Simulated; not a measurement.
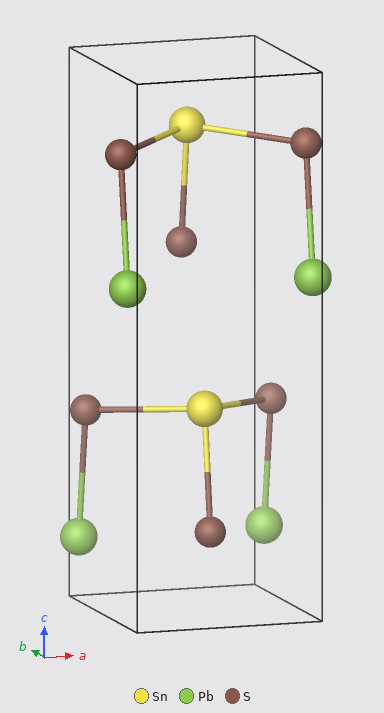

We look at a ball-and-stick model of the crystal slightly off an axis. The outline marks the conventional unit cell.

Cell constants: a = 4.100 Å, b = 4.425 Å, c = 11.702 Å, α = 90.00°, β = 90.00°, γ = 90.00°.

Connected in the drawing: Pb–S up to 3.26 Å, S–Sn up to 3.17 Å (cut-off distances).

**Determine the stoichiometry.**

SnPbS2. The cell holds 2 Sn, 2 Pb, 4 S, counting shared atoms by their share.

**Which space group does it belong to?**

Pmc2_1 (No. 26), with Sn on 2b, Pb on 2a, S on 2a and S on 2b.

Starting structure: a structure listed in the Materials Project. Earlier steps of the study, as a rule a relaxation of our own, may have changed the cell and positions, so they can lie some per cent off the listed ones. The program was used for an electronic-structure calculation on it.

Timing: the PBE single point behind this (8 atoms in its input) took 17 s on one thread of Arm Neoverse V1, with a peak memory of 0.45 GiB. The host was shared, and the program was a development build.
